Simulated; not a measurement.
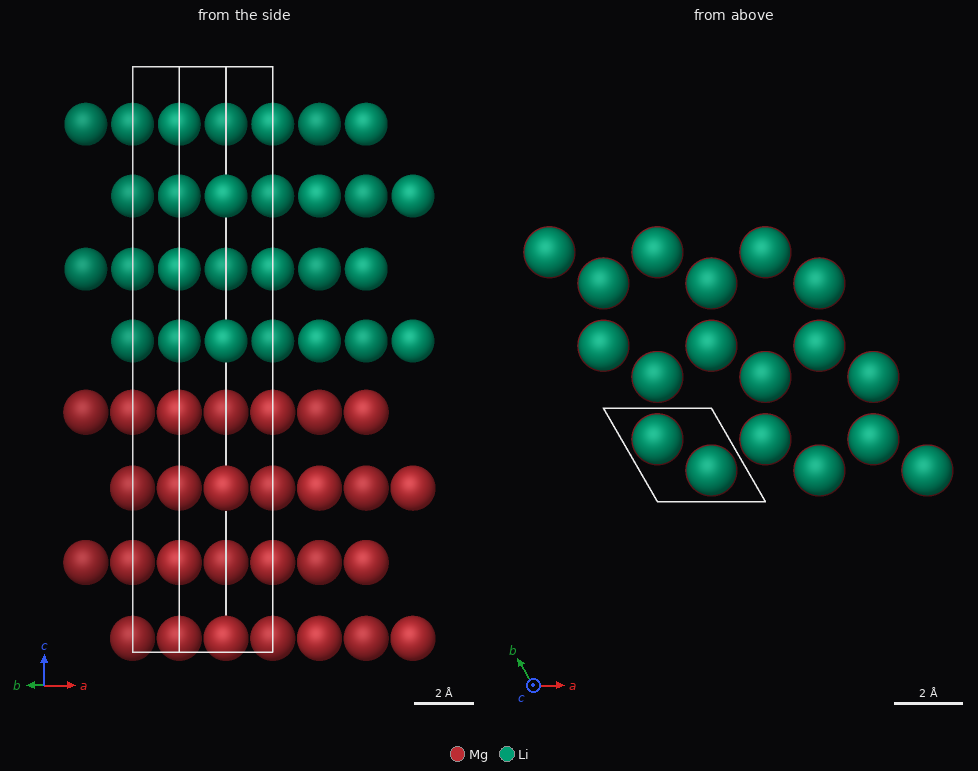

A spheres-only picture of a periodic stack of two materials, seen from the side and from above; the box is the simulation cell in a reduced setting, and 3×3 cells are drawn in the plane (a layer on the cell's face shows at both ends).

**Give the two components and their Miller indices.**

Mg (0 0 1) (P6_3/mmc, 4 atoms) and Li (0 0 1) (P6_3/mmc, 4 atoms).

**Give the in-plane cell and the period of the stack.**

The in-plane vectors are 3.19 and 3.19 Å long, those of Mg, to which Li is strained; the stack repeats after 20.0 Å.

The atoms and the stacking vector were relaxed with the program, DFT PBEsol, scalar-relativistic, plane waves, PAW, the in-plane cell held. The two parents, named as they started, are listed structures, not always the stable forms, and thin layers can change their stacking on relaxation.

The PBEsol cell relaxation behind this (8 atoms in its input) needed 47 s (wall time) on one thread (processor not recorded). The program was a development build.
